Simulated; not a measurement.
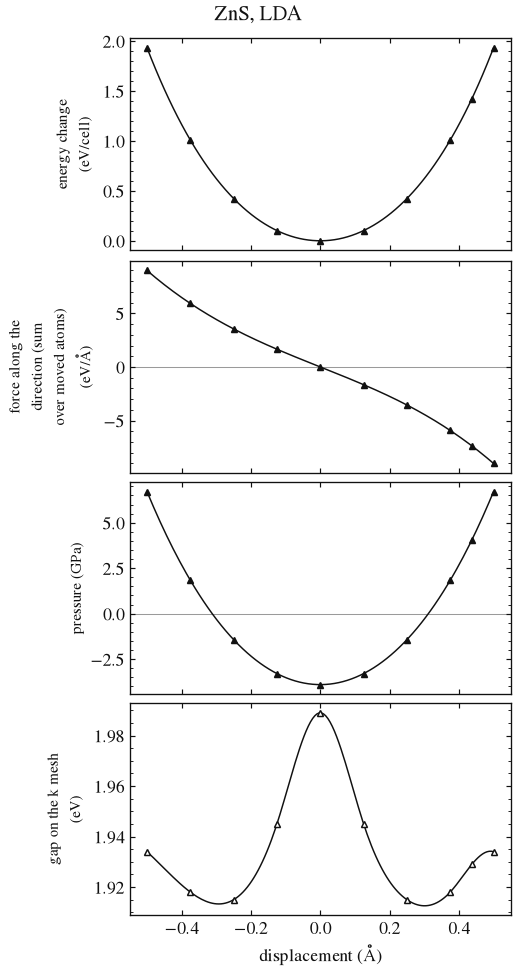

Plotted: energy change, force along the direction (sum over moved atoms), pressure and gap on the k mesh against displacement for ZnS, space group P6_3mc (No. 186).

Starting cell:
```xyz
4
Lattice="3.8110 0.0000 0.0000 -1.9055 3.3004 0.0000 0.0000 0.0000 6.2340" Properties=species:S:1:pos:R:3 pbc="T T T"
Zn    0.0000    2.2003    0.0000
Zn    1.9055    1.1001    3.1170
S     0.0000    2.2003    2.4001
S     1.9055    1.1001    5.5171
```

Method: all atoms of one element of a crystal moved along a line, all else fixed, by plane-wave density functional theory with PAW datasets, free energies less that of the undisturbed cell, pressure positive in compression; scalar-relativistic. Level: LDA, no spin polarisation.

wave cutoff 420 eV; k mesh 12×12×6; occupations Gaussian; smearing width 0.05 eV; k shift (0, 0, 0) (mesh steps); start as given; moved element Zn; direction (1, 0, 0) (Cartesian unit vector).

The points at displacement −0.375, −0.125, 0.25 and 0.5 follow from computed ones by symmetry.

**Is the given structure stable along this path?**

Yes: the energy rises on both sides of the starting structure, which is therefore a minimum along this path.

**What does the force along the direction (sum over moved atoms) do across the range?**

It falls from 9.0 eV/Å at displacement −0.5000 Å to −9.0 eV/Å at 0.5000 Å, and changes sign near 0.00 Å.

Note: reference crystal is not relaxed.

Time and hardware: 6 of the runs behind this (LDA single point; inputs of 4 atoms) took 18 to 53 s of wall time each (median 38 s), on one thread of Arm Neoverse V2. Launch command: `dft run input.yaml --threads 1 --pin off --max-ram 2560MiB --backend cpu --events-out ev --progress --plain --runs-dir out`. The hosts were shared, so the times are rough. The program was a development build.
